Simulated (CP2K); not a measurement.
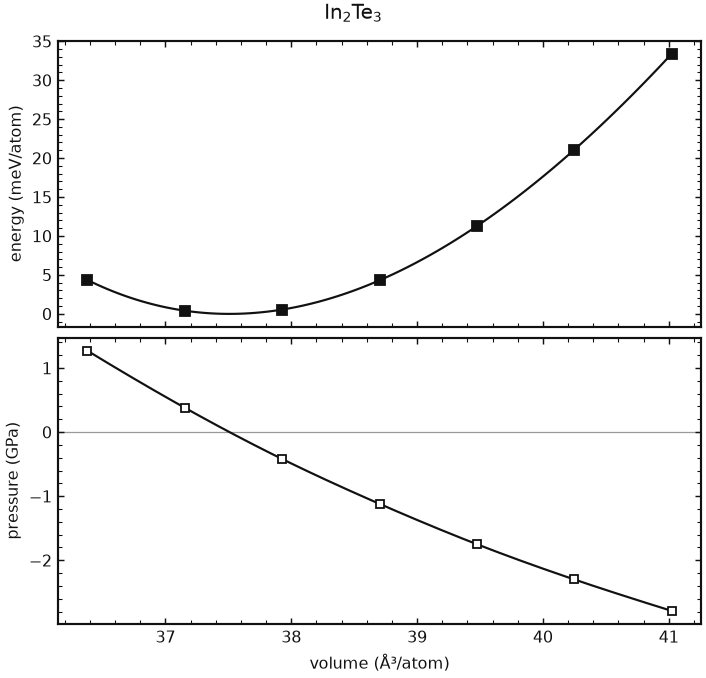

Method: DFT in Gaussian orbitals with a plane-wave density, no spin polarisation; energies at scaled volumes of the given cell, shape and fractions fixed, counted from the fit's minimum, third-order Birch-Murnaghan fit (CP2K 2026.2). Level: PBEsol.

- k mesh: 7×7×7
- occupations: Fermi–Dirac
- smearing width: 0.05 eV
- potentials: GTH PBE with UZH TZVP basis
- density cutoff: 6123 eV
- program settings: ngrids 5, basis sets Te TZVP-MOLOPT-PBE-GTH-q6, basis sets In TZVP-MOLOPT-PBE-GTH-q13, cutoff ry 450 Ry, rel cutoff ry 60 Ry

Cell as given: a = 7.771 Å, b = 7.771 Å, c = 7.771 Å, α = 146.54°, β = 60.67°, γ = 130.97°; 5 atoms.

Energy and pressure against volume for In₂Te₃, space group Imm2 (No. 44).

A third-order Birch–Murnaghan fit gives V0 = 37.51 Å³/atom, B0 = 38.7 GPa and B′ = 4.9. The energy is 4.35 meV/atom at volume 36.38 Å³/atom and 33.37 meV/atom at 41.02 Å³/atom; the lowest computed point is at volume 37.15 Å³/atom (0.41 meV/atom). The pressure falls from 1.27 GPa at volume 36.38 Å³/atom to −2.79 GPa at 41.02 Å³/atom, and changes sign near 37.52 Å³/atom.

Caveats: the atomic fractions, and in a volume scan the shape, are frozen while scaling, which makes layered, chain and framework solids too stiff.

Cost: the PBEsol equation of state behind this (5 atoms in its input) took 7.2 min of wall time on 4 threads of Intel Xeon Platinum 8259CL (Skylake/Cascade Lake). The host was shared with other jobs, which can slow a run.
